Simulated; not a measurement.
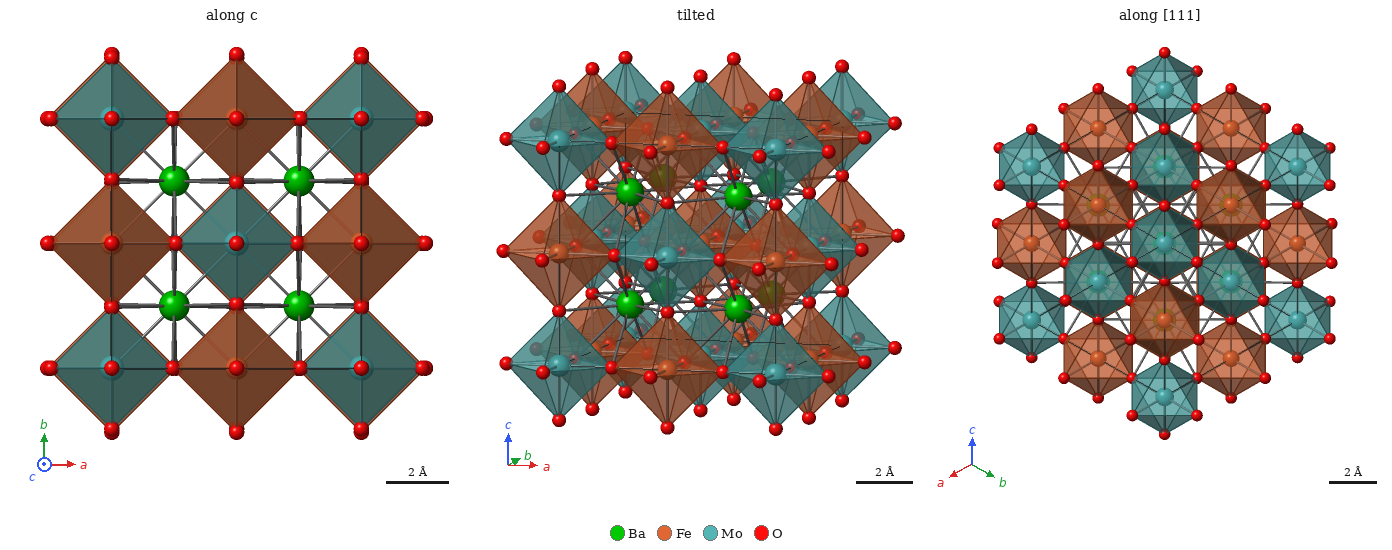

This polyhedral model is shown along the c axis, slightly off an axis and along [111]. The conventional unit cell is drawn as a box. Some atoms of the next cells are drawn as well.

The lattice constants are a = 8.14 Å, b = 8.14 Å, c = 8.14 Å, α = 90.00°, β = 90.00°, γ = 90.00°.

The composition is Ba2FeMoO6.

Question: To which lattice type does it belong?

Answer: Face-centred cubic.

Question: What is the coordination of Mo?

Answer: Six O in an octahedral arrangement at about 2.0 Å.

Question: What kind of network do the bonds form?

Answer: The bonds build a three-dimensional framework.

Question: How are the polyhedra built and linked?

Answer: The polyhedra are FeO6 octahedra and MoO6 octahedra; they share corners.

The starting point was a structure as deposited in the Crystallography Open Database. Earlier steps of the study may have refined or changed the cell and positions. It was set up as input for a calculation with the program.

Time and hardware: the PBE+U single point behind this (10 atoms in its input) was stopped at its time limit after 9.3 min of wall time on 2 threads of Arm Neoverse V2, with a peak memory of 3.2 GiB. The host was shared, and the program was a development build.
